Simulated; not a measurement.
B14N14O (cell with a defect)

```yaml
crystal:
  lattice:
    - [1.25609, -6.52684, 0.00000]
    - [-6.28045, 2.17561, 0.00000]
    - [0.00000, 0.00000, -8.34316]
  atoms:
    - { symbol: B, position: [0.61808, 0.52070, 0.72990] }
    - { symbol: B, position: [0.33246, 0.66352, 0.72985] }
    - { symbol: B, position: [0.04681, 0.80663, 0.72963] }
    - { symbol: B, position: [0.47510, 0.09214, 0.72957] }
    - { symbol: B, position: [0.18960, 0.23484, 0.73005] }
    - { symbol: B, position: [0.90381, 0.37778, 0.72972] }
    - { symbol: B, position: [0.76112, 0.94936, 0.72990] }
    - { symbol: B, position: [0.65303, 0.32367, 0.27009] }
    - { symbol: B, position: [0.37702, 0.47941, 0.26569] }
    - { symbol: B, position: [0.08316, 0.61135, 0.27209] }
    - { symbol: B, position: [0.51449, 0.89966, 0.27089] }
    - { symbol: B, position: [0.22887, 0.03417, 0.22681] }
    - { symbol: B, position: [0.93235, 0.18196, 0.26810] }
    - { symbol: B, position: [0.80123, 0.75384, 0.26703] }
    - { symbol: N, position: [0.60809, 0.51681, 0.26865] }
    - { symbol: N, position: [0.32337, 0.66099, 0.27240] }
    - { symbol: N, position: [0.03537, 0.79736, 0.26276] }
    - { symbol: N, position: [0.46848, 0.08740, 0.26376] }
    - { symbol: N, position: [0.17790, 0.23770, 0.25131] }
    - { symbol: N, position: [0.89167, 0.37262, 0.27779] }
    - { symbol: N, position: [0.75190, 0.94444, 0.27001] }
    - { symbol: N, position: [0.66575, 0.33024, 0.72984] }
    - { symbol: N, position: [0.38004, 0.47312, 0.72868] }
    - { symbol: N, position: [0.09433, 0.61595, 0.73009] }
    - { symbol: N, position: [0.52293, 0.90167, 0.73020] }
    - { symbol: N, position: [0.23720, 0.04442, 0.72816] }
    - { symbol: N, position: [0.95147, 0.18742, 0.72842] }
    - { symbol: N, position: [0.80859, 0.75880, 0.72988] }
    - { symbol: O, position: [0.19891, 0.15223, 0.08680] }
```

Theory: DFT PBE, scalar-relativistic, plane waves, PAW.

In a PAW calculation such maps are meaningful between the atoms, not at the nuclei.

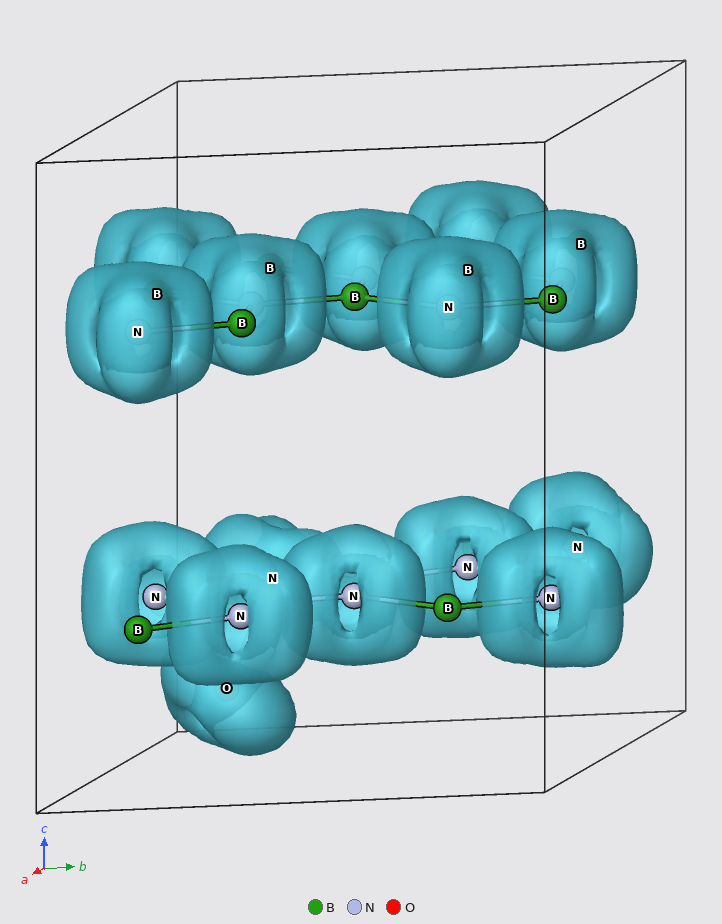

Figure 1. Isosurface of the ELF at 0.75 (cyan), seen slightly off an axis. Only the valence region is drawn (cores and ρ < 0.01 e/Å³ removed). Sticks mark near contacts.

Q: Identify the bonds, lone pairs and shells in this picture.

A: The surface consists of 14 regions on N in which the atom's valence shell and bonds are merged and one region on O in which the atom's valence shell and bonds are merged, counted in one cell of 29 atoms. Any copies at cell faces, edges or corners count once. Profiles from the grid: B–N (1.42 Å): the ELF peaks at about 0.95 between the atoms; a short, strongly polar bond. B–O (1.48 Å): the ELF peaks at about 0.85 between the atoms (a polar covalent bond).

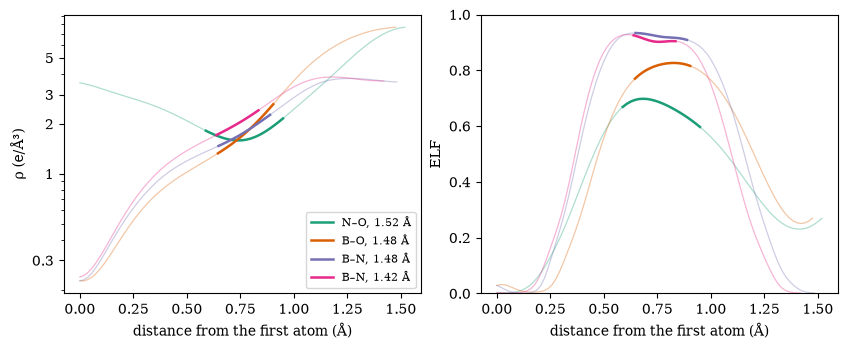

Figure 2. Valence charge density (pseudo) and ELF along straight lines between neighbouring atoms. Thin, pale parts lie inside the atomic spheres.

Q: Compare the contacts.

A: N–O (1.52 Å): ρ at the midpoint is about 1.6 e/Å³; the ELF peaks at about 0.70 between the atoms.
B–O (1.48 Å): ρ at the midpoint is about 1.6 e/Å³; the ELF peaks at about 0.85 between the atoms; a polar covalent bond.
B–N (1.48 Å): ρ is about 1.7 e/Å³ halfway; the ELF peaks at about 0.95 between the atoms, as expected for a shared but strongly polarised pair.
B–N (1.42 Å): ρ at the midpoint is about 1.9 e/Å³; the ELF peaks at about 0.95 between the atoms; a short, strongly polar bond.

Q: Does the calculation give a band gap?

A: It is gapped, with a Kohn–Sham gap of 3.3 eV at the computed k-points (the band edges may lie off the mesh, which would make the gap smaller).

A run of the PBE relaxation behind this (29 atoms in its input) took 28 s of wall time on 4 threads of AMD EPYC 9R45 (Zen 5), with a peak memory of 1.1 GiB. Launch command: `dft run input.yaml --threads 4 --pin off --max-ram 10240MiB --backend cpu --events-out ev --progress --plain --runs-dir out`. The host was shared with other jobs. The program was a development build.
